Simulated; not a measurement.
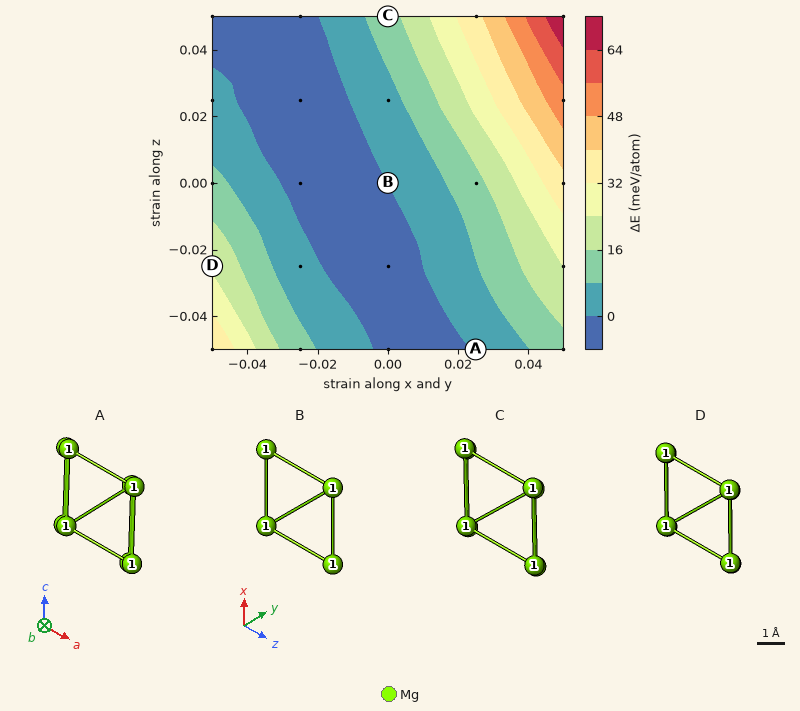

Crystalline Mg (Im-3m): the cell is strained equally along x and y and separately along z, with the atoms kept at their fractional coordinates. x, y and z are the Cartesian axes of the input. The map is interpolated between the computed points (dots). The lettered frames are marked on it. Style: ball-and-stick. Shown: the cell of the calculation, along the b axis.

These are results of DFT LDA, scalar-relativistic, plane waves, PAW, not measurements. Settings: plane-wave cutoff 420 eV; k-point mesh 18 × 18 × 18; occupations gaussian; smearing width 0.15 eV; no spin polarisation. Energies (free energies at the smearing named) are counted from the cell as listed in its source, which wasn't relaxed.

Q: What does the map show?

A: In pairs of (strain along x and y; strain along z): the lowest computed point lies at (−0.050, 0.050) (−3.4 meV/atom), the highest at (0.050, 0.050) (70.9 meV/atom). It lies on the edge of the grid, so the true minimum may be outside the range scanned. The pressure runs from −4.8 GPa at (0.050, 0.050) to 6.1 GPa at (−0.050, −0.050). The frames lie at A (0.025, −0.050): 0.5 meV/atom, B (0.000, 0.000): 0.0 meV/atom, C (0.000, 0.050): 12.9 meV/atom, D (−0.050, −0.025): 22.8 meV/atom.

Cost: 22 of the runs behind this (LDA single point) took 1.9 to 7.6 s of wall time each (median 5.3 s), on one thread (processor not recorded). The program was a development build.
